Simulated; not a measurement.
## Mending a single-point calculation on LiVO2

System: LiVO2 (R-3m, 4 atoms in the cell).
Method of run 1: DFT, PBE, plane waves, PAW, Ueff = 30 eV on O f.

The structure derives from an entry of the Crystallography Open Database. Text and figures count atoms from 1; the logs count them from 0 in places.

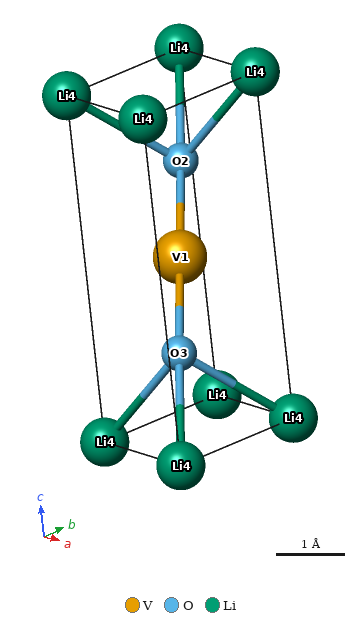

The structure as given in the input (ball-and-stick view of the cell of the calculation, seen slightly off an axis; atoms are numbered from 1 in the order of the input).

Input file, run 1:
```yaml
crystal:
  lattice:
    - [2.852068, 0.0, 0.0]
    - [-1.426034, 2.46997, 0.0]
    - [-1.426034, 0.823323, 4.950102]
  atoms:
    - { symbol: V, position: [0.5, 0.5, 0.5] }
    - { symbol: O, position: [0.2418, 0.7582, 0.7254] }
    - { symbol: O, position: [0.7582, 0.2418, 0.2746] }
    - { symbol: Li, position: [0.0, 0.0, 0.0] }
  symmetry: { tolerance: 0.0003 }
kpoints:
  mp_grid: { grid: [7, 7, 7], shift: [0, 0, 0] }
magnetization:
  spin_polarized: false
scf:
  occupations: { method: fermi_dirac }
  max_iter: 100
hamiltonian:
  pseudopotentials: { kind: paw }
  xc: pbe
  hubbard: { sites: [{ species: O, l: f, u_eff: 30.0 }] }
basis:
  ecutwfc: 420
output:
  forces: true
  stress: true
  eigenvalues: true
```

Command:
```bash
dft run input.yaml --threads 1 --pin off --max-ram 2560MiB --backend cpu --events-out ev --progress --plain --runs-dir out
```

Hardware: 1 CPU thread, shared host.

Output (run 1):
```
Error: inconsistent input (hamiltonian.hubbard.sites[].l, hamiltonian.hubbard.sites[].shell): the file of O doesn't list 4f, and it can't be added: PBE doesn't bind the shell 4f of the free atom, whose level lies at +1.15 eV. Type an atom or ion with it (hamiltonian.pseudopotentials.projection_atoms), take another file or name another shell
```

Question: What should be changed in this input?

Answer: This input holds a deliberate fault: a U on a shell that isn't there (`hamiltonian.hubbard`). The program refused the input: “inconsistent input (hamiltonian.hubbard.sites[].l, hamiltonian.hubbard.sites[].shell): the file of O doesn't list 4f, and it can't be added: PBE doesn't bind the shell 4f of the free atom, whose level lies at +1.15 eV …”

A run of the same system that converges differs from this input as follows (lines with − go, lines with + come):
```diff
-  max_iter: 100
-  hubbard: { sites: [{ species: O, l: f, u_eff: 30.0 }] }
```

Output, shortened to warnings, some set-up lines, iterations and results (run 2):
```
Warning: crystal.lattice misses the space group found at crystal.symmetry.tolerance 3.0e-4 in a digit that the deck types, which is why this is a warning: making the lattice exact moves one of its numbers by a whole unit of that number's last typed decimal, or more. The operation that it misses by the most changes a squared length by the fraction 4.67e-6. The run uses the lattice that is a …
Basis set: ecut = 420 eV, 683 PW (Γ), exchange–correlation on 40×40×72 points (8 copies of the dense FFT grid, shifted against one another)
Symmetry: 12 space group operations
k-points: 44 of 343
Initial density: superposition of atomic densities (neutral atoms: chi_scale 0, normalization atom), corrected by the library's trained network
[...]
SCF iter   1: F=—  HF=-4255.824745 eV  |F-HF|=—  |Δ(HF+E_count)|=         —  Δρ=3.11e-3  dr2=1.67e-3  ethr=1.77e-3  ⟨swp⟩=4.0  Hψ=3116  notcnv=0
SCF iter   2: F=—  HF=-4255.825272 eV  |F-HF|=—  |Δ(HF+E_count)|=   5.27e-4  Δρ=1.47e-3  dr2=6.19e-4  ethr=5.95e-6  ⟨swp⟩=2.1  Hψ=1419  notcnv=0
SCF iter   3: F=—  HF=-4255.825463 eV  |F-HF|=—  |Δ(HF+E_count)|=   1.91e-4  Δρ=3.52e-4  dr2=1.20e-4  ethr=2.21e-6  ⟨swp⟩=2.0  Hψ=1019  notcnv=0
SCF iter   4: F=—  HF=-4255.825455 eV  |F-HF|=—  |Δ(HF+E_count)|=   8.76e-6  Δρ=1.46e-4  dr2=1.81e-5  ethr=4.29e-7  ⟨swp⟩=2.2  Hψ=1074  notcnv=0
SCF iter   5: F=—  HF=-4255.825393 eV  |F-HF|=—  |Δ(HF+E_count)|=   6.16e-5  Δρ=5.48e-5  dr2=1.54e-6  ethr=6.46e-8  ⟨swp⟩=2.0  Hψ=1059  notcnv=0
SCF iter   6: F=—  HF=-4255.825393 eV  |F-HF|=—  |Δ(HF+E_count)|=   2.04e-7  Δρ=1.72e-5  dr2=1.06e-7  ethr=5.49e-9  ⟨swp⟩=2.0  Hψ=1073  notcnv=0
SCF iter   7: F=-4255.825393 eV  HF=-4255.825393 eV  |F-HF|=2.12e-9  |Δ(HF+E_count)|=   4.03e-9  Δρ=5.41e-6  dr2=7.49e-9  ethr=3.57e-10  ⟨swp⟩=4.0  Hψ=2498  notcnv=0
SCF 1 converged in 7 iterations: F = -4255.825393 eV  dr2 = 7.49e-9
SCF converged after 7 iterations
Free energy (F): -4255.825393 eV
Harris-Foulkes:  -4255.825393 eV  (|F-HF|=2.12e-9)
Internal energy: -4255.750582 eV  (E = F + TS)
E sigma→0 (E₀):  -4255.787987 eV
Entropy (-TS):   -0.074811 eV (-18.703 meV/atom)
Fermi energy:    12.132453 eV
--- Per-component energies (eV) ---
  E_band       = -270.545690
  E_kinetic    = 712.346050
  E_local      = -2095.450467  (includes V_loc(G=0)·N_el)
  E_nonlocal   = 16.380692
  E_hartree    = 873.366175
  E_xc         = -290.400254
  E_vxc        = -369.811976  (∫ρ·V_xc dr)
  E_paw        = -1449.465817  (= ΣΔE_a)
  E_vpaw       = -280.744879  (= ΣTr[D̂ρ^β])
  E_aug_tail   = 0.005205  (compensation charges beyond the density's cutoff)
  E_ewald      = -2022.532165
  E_smearing   = -0.074811  (= −TS)
  E_closure    = 0.000000  (closes the sum)
  Σ components = -4255.825393   (vs F -4255.825393, Δ=0.00e0)
--- Forces (eV/Å), atoms counted from 1 ---
  atom   1  V      0.00000000    -0.00000000     0.00000000
  atom   2  O      0.00000000    -0.00000004     1.28387991
  atom   3  O      0.00000000     0.00000004    -1.28387991
  atom   4  Li     0.00000000    -0.00000000     0.00000000
  max |Σ_I F_I| component: 2.22e-16 eV/Å
--- Stress (GPa, compression-positive) ---
        0.260224      -0.000000       0.000000
        0.000000       0.260224      -0.000000
        0.000000      -0.000000       8.837747
  P = ⅓ Tr σ = 3.1194 GPa (31.194 kbar)
```

The two runs side by side:

```tsv
quantity	run 1	run 2
outcome	refused	converged
free energy per atom (eV)	–	−1063.9563
pressure (GPa)	–	3.12
volume per atom (Å³)	–	8.72
largest force (eV/Å)	–	1.284
SCF iterations	–	7
irreducible k-points	–	44
plane waves at Γ	–	683
```

Notes on run 2: The program warns: the structure was made exactly symmetric. The run has no spin polarisation, so a magnetic state may lie lower.
